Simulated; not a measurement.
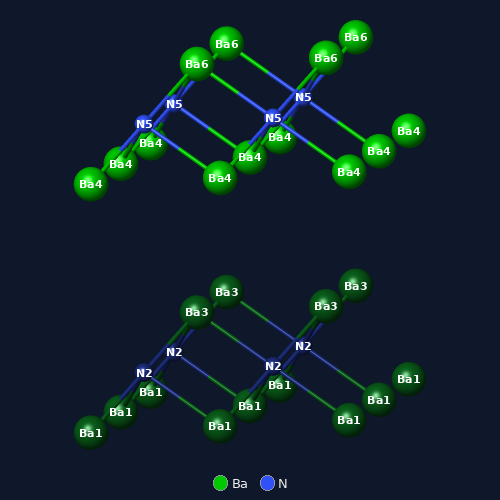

The system is a bilayer of two Ba₂N sheets (1T type) (6 atoms in the cell); the picture shows the reference structure; the lower layer is drawn fainter. The upper layer of a bilayer is slid along a line and lifted, both layers rigid. First axis: slide of the upper layer along the long diagonal of the hexagonal surface cell, from Ba4 above Ba3. Second axis: distance between the facing planes of atoms. Grid: 9 × 6 points. Points are written as (first, second). All energies are given in mJ/m² relative to the two layers apart. The runs have no spin polarisation; a magnetic state may lie lower. Theory: DFT PBE+D3(BJ), scalar-relativistic, plane waves, PAW. Settings: cutoff 420 eV, k-mesh 9×9×1, gaussian smearing 0.1 eV, no spin polarisation.

Its coordinates:

```xyz
6
Lattice="3.9313 0.0000 0.0000 -1.9657 3.4046 0.0000 0.0000 0.0000 23.5258" Properties=species:S:1:pos:R:3 pbc="T T T"
Ba    0.0000    0.0000    4.5000
N     1.9657    1.1349    6.0064
Ba    0.0000    2.2698    7.5129
Ba    3.9313    0.0000   11.8129
N     5.8970    1.1349   13.3193
Ba    3.9313    2.2698   14.8258
```

Range: slide of the upper layer along the long diagonal of the hexagonal surface cell from 0.00 to 6.05 Å; distance between the facing planes of atoms from 3.50 to 5.30 Å.

What will the energy surface look like?

Answer. The lowest grid point is at (4.54 Å, 4.30 Å), −807 mJ/m² from the two layers apart. The bottom of the well lies between grid points, at about (4.54 Å, 4.42 Å), about 4.2 mJ/m² lower on the interpolated surface. The highest grid point, (0.00 Å, 3.50 Å), lies 382 mJ/m² above the lowest. Round the minimum the two coordinates are nearly uncoupled.

| second ↓, first → | 0.00 | 0.76 | 1.51 | 2.27 | 3.03 | 3.78 | 4.54 | 5.30 | 6.05 |
| --- | --- | --- | --- | --- | --- | --- | --- | --- | --- |
| 5.30 | −666 | −667 | −668 | −669 | −668 | −669 | −669 | −669 | −667 |
| 4.70 | −783 | −785 | −789 | −791 | −790 | −791 | −793 | −790 | −785 |
| 4.30 | −787 | −791 | −799 | −802 | −801 | −804 | −807 | −802 | −792 |
| 4.02 | −729 | −734 | −745 | −749 | −749 | −754 | −761 | −751 | −735 |
| 3.77 | −618 | −624 | −637 | −641 | −641 | −652 | −666 | −649 | −625 |
| 3.50 | −425 | −433 | −449 | −451 | −450 | −475 | −505 | −472 | −433 |

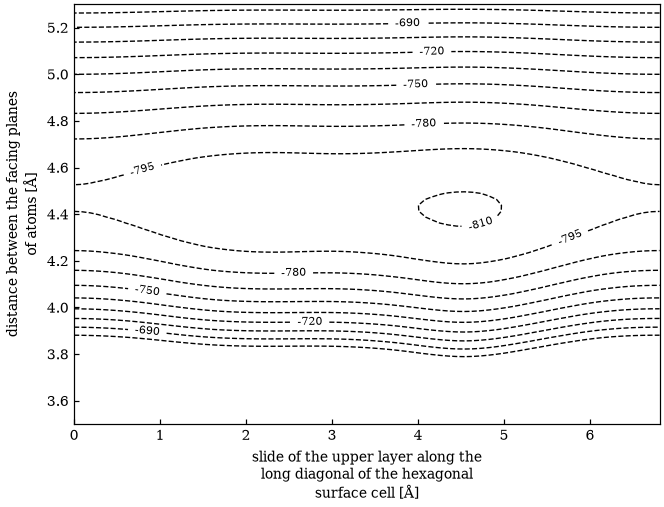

Drawn: contour lines labelled in mJ/m² (none above −675). Between grid points the surface is interpolated.

Time for the 54 points that were run: 5.2 min on 4 threads of Arm Neoverse V1, with other jobs on the host.
